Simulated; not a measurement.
**CuAu: 6 runs along one coordinate**

System: CuAu (P4/mmm, 2 atoms in the cell).
Method: Kohn-Sham DFT of a periodic cell, PBEsol, built-in PAW, no spin polarisation.

The 6 runs differ only in the geometry, by an even scaling of the cell at fixed fractional positions. The structure derives from an entry of the Crystallography Open Database.

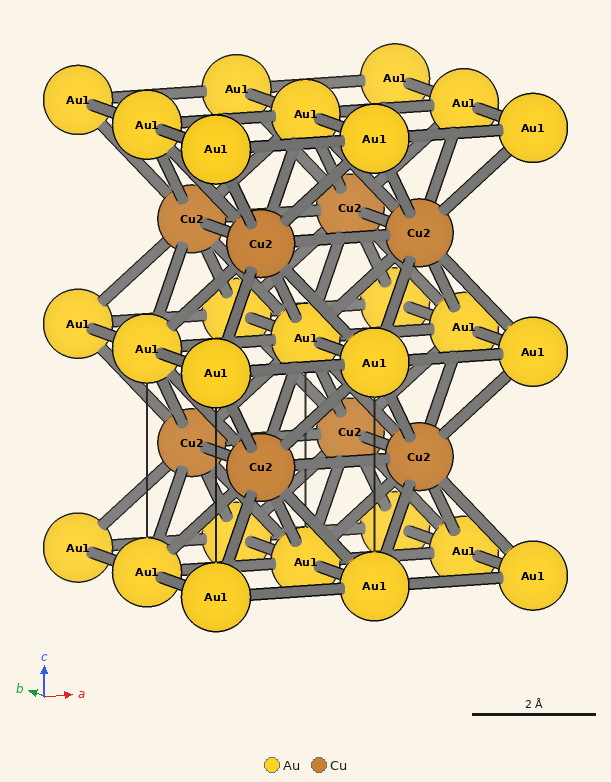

Figure 1. The structure of run 4 (ball-and-stick view of the cell of the calculation, repeated 2 × 2 × 2, seen slightly off an axis; atoms are numbered from 1 in the order of the input).

### Input of run 4
```yaml
crystal:
  lattice:
    - [2.8107494552, 0.0, 0.0]
    - [0.0, 2.8107494552, 0.0]
    - [0.0, 0.0, 3.685]
  atoms:
    - { symbol: Au, position: [0.0, 0.0, 0.0] }
    - { symbol: Cu, position: [0.5, 0.5, 0.5] }
hamiltonian:
  xc: pbesol
  pseudopotentials: { kind: paw }
kpoints:
  mp_grid: { grid: [9, 9, 7] }
scf:
  occupations: { method: fermi_dirac, width: 0.05 }
output:
  forces: true
  stress: true
  eigenvalues: true
```

Command:
```bash
dft run input.yaml --threads 2 --pin off --max-ram 5632MiB --backend cpu --events-out ev --progress --plain --runs-dir out
```

Run 5 differs from it as follows:
```diff
-    - [2.8107494552, 0.0, 0.0]
-    - [0.0, 2.8107494552, 0.0]
-    - [0.0, 0.0, 3.685]
+    - [2.8293642325, 0.0, 0.0]
+    - [0.0, 2.8293642325, 0.0]
+    - [0.0, 0.0, 3.7094046847]
```

### Results, with one run withheld

```tsv
run	volume per atom (Å³)	free energy per atom, from the lowest run given (meV)	pressure (GPa)
1	13.683	11.19	7.22
2	13.974	1.99	2.99
3	14.265	0.00	−0.71
4	14.556	4.32	−3.96
5	14.847	?	?
6	15.139	28.81	−9.28
```

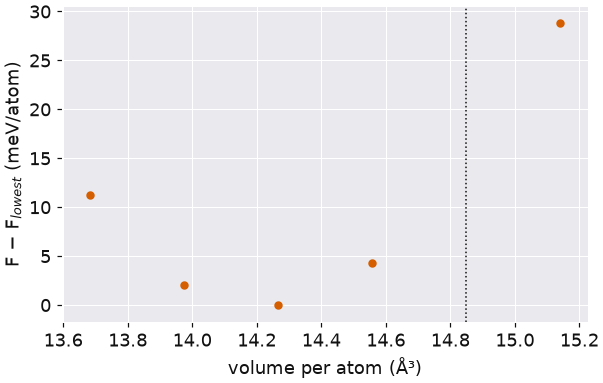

Figure 2. Free energy per atom of the runs given; the dotted line marks run 5.

What should run 5 give?

A cubic polynomial in V^(−2/3) (the Birch–Murnaghan form), fitted to the 5 runs given, misses them by under 0.01 meV per atom. With x = V^(−2/3) − 0.16967 Å⁻², it reads F = 0.2671 − 972.7 x + 5.8986e+05 x² + 2.8198e+06 x³ (meV per atom). At run 5 it gives 14.14 meV per atom, and the run itself gives 14.15. The slope of the fit gives a pressure −dF/dV of −6.79 GPa there, and the run prints −6.80 GPa. The fit has its minimum at 14.205 Å³ per atom, where V d²F/dV² gives 174 GPa. Cell shape and fractional positions are held, so this is the stiffness under even scaling; the relaxed bulk modulus wasn't computed.

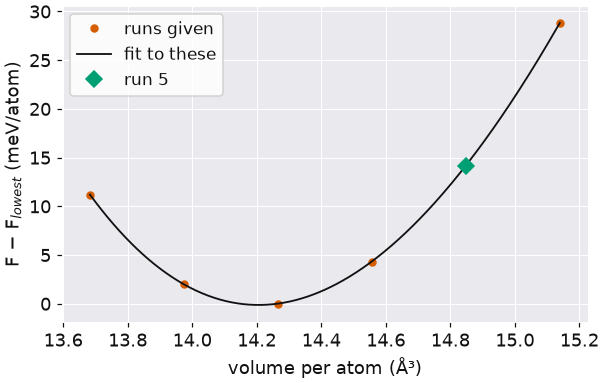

Figure 3. The fit and the withheld run.

### Output, shortened to warnings, some set-up lines, iterations and results (run 5)
```
Basis set: ecut = 420 eV, 601 PW (Γ), exchange–correlation on 40×40×50 points (8 copies of the dense FFT grid, shifted against one another)
Symmetry: 16 space group operations
k-points: 60 of 567
Initial density: superposition of atomic densities (neutral atoms: chi_scale 0, normalization atom), corrected by the library's trained network
[...]
SCF iter   1: F=—  HF=-19595.980443 eV  |F-HF|=—  |Δ(HF+E_count)|=         —  Δρ=1.68e-2  dr2=5.00e-2  ethr=1.77e-3  ⟨swp⟩=5.7  Hψ=5324  notcnv=0
SCF iter   2: F=—  HF=-19595.971504 eV  |F-HF|=—  |Δ(HF+E_count)|=   8.94e-3  Δρ=3.17e-3  dr2=2.48e-3  ethr=1.32e-4  ⟨swp⟩=2.0  Hψ=2411  notcnv=0  defer=3
SCF iter   3: F=—  HF=-19595.970717 eV  |F-HF|=—  |Δ(HF+E_count)|=   7.87e-4  Δρ=2.19e-3  dr2=1.18e-3  ethr=6.52e-6  ⟨swp⟩=2.8  Hψ=2179  notcnv=0  defer=3
SCF iter   4: F=—  HF=-19595.970370 eV  |F-HF|=—  |Δ(HF+E_count)|=   3.47e-4  Δρ=3.27e-4  dr2=3.60e-5  ethr=3.10e-6  ⟨swp⟩=2.5  Hψ=1904  notcnv=0  defer=3
SCF iter   5: F=—  HF=-19595.970389 eV  |F-HF|=—  |Δ(HF+E_count)|=   1.95e-5  Δρ=1.30e-4  dr2=3.61e-6  ethr=9.48e-8  ⟨swp⟩=2.0  Hψ=1878  notcnv=0  defer=3
SCF iter   6: F=—  HF=-19595.970388 eV  |F-HF|=—  |Δ(HF+E_count)|=   6.12e-7  Δρ=2.82e-5  dr2=3.52e-7  ethr=9.50e-9  ⟨swp⟩=2.2  Hψ=2472  notcnv=0  defer=3
SCF iter   7: F=-19595.970388 eV  HF=-19595.970388 eV  |F-HF|=5.86e-8  |Δ(HF+E_count)|=   3.35e-8  Δρ=1.21e-5  dr2=8.43e-8  ethr=2.63e-10  ⟨swp⟩=4.4  Hψ=5006  notcnv=0
SCF 1 converged in 7 iterations: F = -19595.970388 eV  dr2 = 8.43e-8
SCF converged after 7 iterations
Free energy (F): -19595.970388 eV
Harris-Foulkes:  -19595.970388 eV  (|F-HF|=5.86e-8)
Internal energy: -19595.966471 eV  (E = F + TS)
E sigma→0 (E₀):  -19595.968430 eV
Entropy (-TS):   -0.003917 eV (-1.959 meV/atom)
Fermi energy:    18.261518 eV
--- Per-component energies (eV) ---
  E_band       = -578.875533
  E_kinetic    = 903.471775
  E_local      = -5962.255781  (includes V_loc(G=0)·N_el)
  E_nonlocal   = 473.462837
  E_hartree    = 2608.210123
  E_xc         = -314.835665
  E_vxc        = -388.977746  (∫ρ·V_xc dr)
  E_paw        = -11196.166367  (= ΣΔE_a)
  E_vpaw       = -821.006023  (= ΣTr[D̂ρ^β])
  E_aug_tail   = 0.001649  (compensation charges beyond the density's cutoff)
  E_ewald      = -6108.370724
  E_core_change = 0.515681  (= ΣΔE_core)
  E_smearing   = -0.003917  (= −TS)
  E_closure    = 0.000000  (closes the sum)
  Σ components = -19595.970388   (vs F -19595.970388, Δ=0.00e0)
--- Forces (eV/Å), atoms counted from 1 ---
  atom   1  Au     0.00000000     0.00000000     0.00000000
  atom   2  Cu     0.00000000     0.00000000     0.00000000
  max |Σ_I F_I| component: 1.26e-29 eV/Å
--- Stress (GPa, compression-positive) ---
       -6.766340       0.000000       0.000000
        0.000000      -6.766340       0.000000
        0.000000       0.000000      -6.878711
  P = ⅓ Tr σ = -6.8038 GPa (-68.038 kbar)
```

Notes: Spin–orbit coupling is left out, which matters for Au.

Run times: 6 timed runs behind this (PBEsol single point; inputs of 2 atoms) took 1.8 to 2 s of wall time each (median 1.9 s), on 2 threads of AMD EPYC (Zen 3). The hosts were shared, and the program was a development build.
